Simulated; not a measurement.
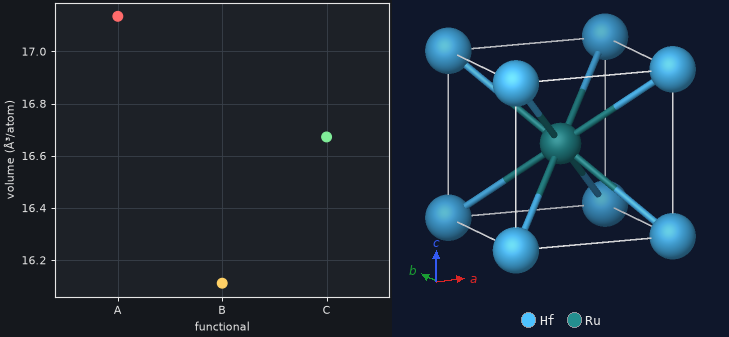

The figure shows the volume by functional for HfRu, space group Pm-3m (No. 221). The labels are replaced by letters. In alphabetical order the cases are: LDA; PBE; PBE+D3(BJ). The conventional cell is drawn beside the plot.

Cell as given: a = 3.233 Å, b = 3.233 Å, c = 3.233 Å, α = 90.00°, β = 90.00°, γ = 90.00°; 2 atoms.

Computed with an electronic-structure code: volume and cell lengths of one structure relaxed by several density functionals; plane waves with PAW datasets, Γ-centred k mesh. All runs: no spin polarisation.

occupations Gaussian; smearing width 0.1 eV.

The space group named is that of the starting cell.

Q: Which letter stands for which functional?

A: A: PBE (17.1 Å³/atom); B: LDA (16.1 Å³/atom); C: PBE+D3(BJ) (16.7 Å³/atom).

Timing: 3 of the runs behind this (inputs of 2 atoms) took 31 to 33 s of wall time each, on one thread of Arm Neoverse V1. The hosts were shared with other jobs. The program was a development build.
